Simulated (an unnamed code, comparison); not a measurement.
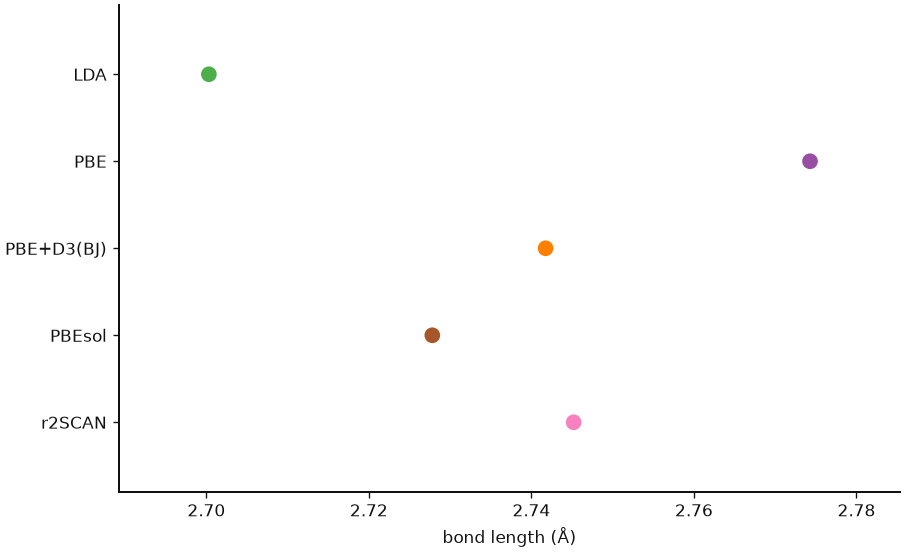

The plot gives the distance In(i)–Rh (2 around In(i); 2.75 Å in the start structure) of YRhIn₅ (tetragonal HoCoGa5-type), space group P4/mmm (No. 123) by several levels of theory; the measured value is left out.

Computed with the unnamed code: density functional and related methods for the ideal system with static nuclei, beside a published experiment.

measurement temperature 300 K.

The measurement: powder XRD, Rietveld; In-flux-grown crystals, powdered.

Settings: LDA: 420 eV, k mesh 8×8×6, own relaxed cell; PBE: 420 eV, k mesh 8×8×6, own relaxed cell; PBE+D3(BJ): 420 eV, k mesh 8×8×6, own relaxed cell; PBEsol: 420 eV, k mesh 8×8×6, own relaxed cell; r2SCAN: 500 eV, k mesh 8×8×6, own relaxed cell.

Where does the measured value lie?

Answer. The measured value is 2.7325 ± 0.0006 Å. Nearest: PBEsol. From nearest to farthest: PBEsol 2.728 (−0.2 %); PBE+D3(BJ) 2.742 (+0.3 %); r2SCAN 2.745 (+0.5 %); LDA 2.700 (−1.2 %); PBE 2.774 (+1.5 %) (values in Å). The measurement lies within the span of the levels.

Caveats: about the measurement and the calculation: same bond; In2 is In on site 4i, the only In bonded to Rh; runs made as convergence tests (coarser mesh, lower cutoff, thinner slab) are left out here.

Notes kept with the whole set of runs made for this paper; some concern runs or levels that aren't shown here:
- Warning in the output of PBE, cutoff lowered to 240 eV probe on 4×4×4, PBE, cutoff lowered to 240 eV relax on 8×8×6, PBE, cutoff lowered to 240 eV tightm on 8×8×6: Warning: basis.ecutwfc = 240 eV is below the records' recommended 420 eV, and the density's cutoff is lower with it unless basis.ecutrho_ratio is high enough to keep the records' density cutoff: compare with a run at a higher cutoff
- The levels marked 'coarse k mesh' or 'cutoff lowered' are unconverged on purpose, to show what the saving costs.
- The runs used are flagged as follows: the cutoff lies below the one recommended for the datasets (PBE, cutoff lowered to 240 eV probe on 4×4×4, PBE, cutoff lowered to 240 eV relax on 8×8×6, PBE, cutoff lowered to 240 eV tightm on 8×8×6).
- The levels differ in their occupations: smearing of 0.15 eV for PBE, coarse k mesh, PBE, cutoff lowered to 240 eV; smearing of 0.1 eV for LDA, PBE, PBE+D3(BJ), PBEsol, r2SCAN.

Wall times with 7 atoms in the input, where recorded: PBE single point (3 runs), 2.4 to 10 s each on 1 to 2 threads; PBE cell relaxation (5 runs), 41 s to 5.8 min each on 1 to 2 threads; PBE+D3(BJ) cell relaxation, 93 s on 2 threads; PBEsol cell relaxation, 1.7 min on 2 threads; LDA cell relaxation, 2.2 min on 2 threads; r2SCAN cell relaxation, 3.3 min on 2 threads. They ran on Arm Neoverse V1 or Intel Xeon 6975P-C (Granite Rapids). Launch command of the longest: `dft run input.yaml --threads 1 --pin off --max-ram 2560MiB --backend cpu --events-out ev --progress --plain --runs-dir out`. Each time covers all that its run computed. The hosts were shared, and the unnamed code was a development build.
